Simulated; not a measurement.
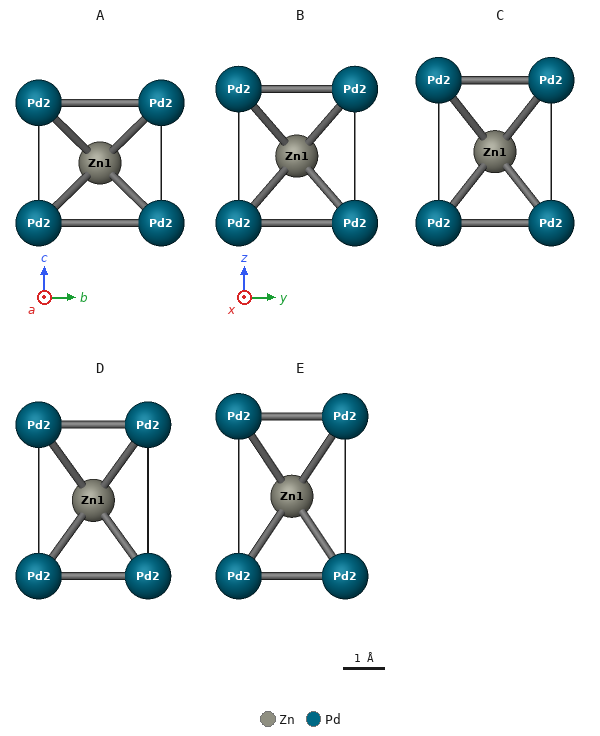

Frames of a one-coordinate scan of a crystal of ZnPd (P4/mmm). x, y and z are the Cartesian axes of the input. The picture is a ball-and-stick view of the cell of the calculation, seen along the a axis.

Theory: DFT PBEsol, scalar-relativistic, plane waves, PAW. Set-up: plane-wave cutoff 420 eV; k-point mesh 18 × 18 × 16; occupations gaussian; smearing width 0.15 eV; no spin polarisation. Energies (free energies at the smearing named) are counted from the cell as listed in its source, which wasn't relaxed.

Question: What is being scanned?

Answer: The ratio of the cell's length along z to its lengths across, counted as 1 for the reference, is changed at fixed volume (a c/a path), with the atoms kept at their fractional coordinates. In the frames the relative ratio is 0.85 (A), 1.00 (B), 1.10 (C), 1.20 (D), 1.30 (E). Their energies are 13.2 meV/atom, 0.0 meV/atom, 10.8 meV/atom, 55.5 meV/atom, 132.0 meV/atom.

Cost: 8 of the runs behind this (PBEsol single point; inputs of 2 atoms) needed 7.8 to 8.8 s of wall time each (median 8.4 s), on one thread (processor not recorded). The program was a development build.
